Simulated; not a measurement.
The coordinates of a crystal:

```
Ti Si
1.0
     6.51223    0.00000    0.00000
     0.00000    3.63174    0.00000
     0.00000    0.00000    4.99348
Ti Si
4 4
Direct
  0.67568 0.25000 0.87178
  0.32432 0.75000 0.12822
  0.82432 0.75000 0.37178
  0.17568 0.25000 0.62822
  0.54393 0.25000 0.35540
  0.45607 0.75000 0.64460
  0.95607 0.75000 0.85540
  0.04393 0.25000 0.14460
```

Work out the structure from the coordinates.

Answer. It has the composition TiSi. The structure has Pnma (No. 62) symmetry and a primitive orthorhombic lattice. Counting shared atoms by their share gives 4 Ti, 4 Si, or 8 atoms. The Ti atoms are each bonded to seven Si at 2.56 to 2.76 Å. Each Si is bonded to seven Ti and two Si (2.56 to 2.76 Å to Ti, 2.39 Å to Si). Some metal-metal contacts may not be counted. The bonds build a three-dimensional framework.

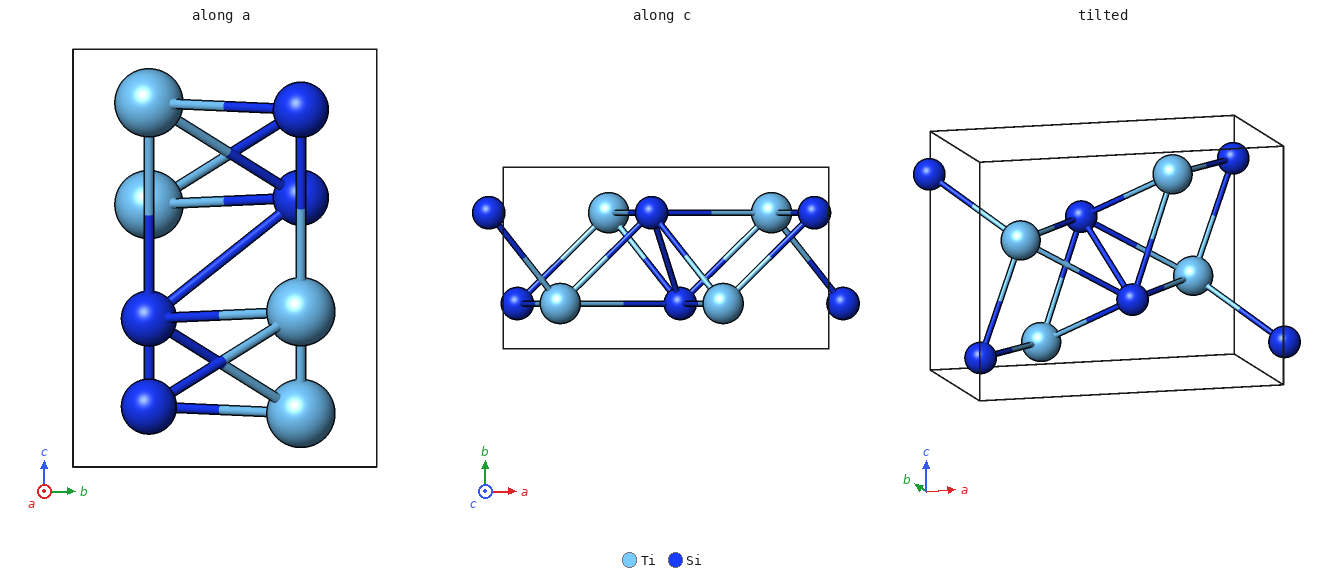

This ball-and-stick model is shown along the a axis, along the c axis and slightly off an axis. The lines enclose the conventional unit cell; boundary atoms appear with their images.

The structure was taken from a structure listed in the Materials Project. Earlier steps of the study may have refined or changed the cell and positions. It was the input of a calculation with the program.

Run time: the PBE single point behind this (8 atoms in its input) took 5.8 s on one thread of AMD EPYC 9R14 (Zen 4), with a peak memory of 0.5 GiB. The command was `dft run input.yaml --threads 1 --pin off --max-ram 2560MiB --backend cpu --events-out ev --progress --plain --runs-dir out`. The host was shared, so the time is rough. The program was a development build.
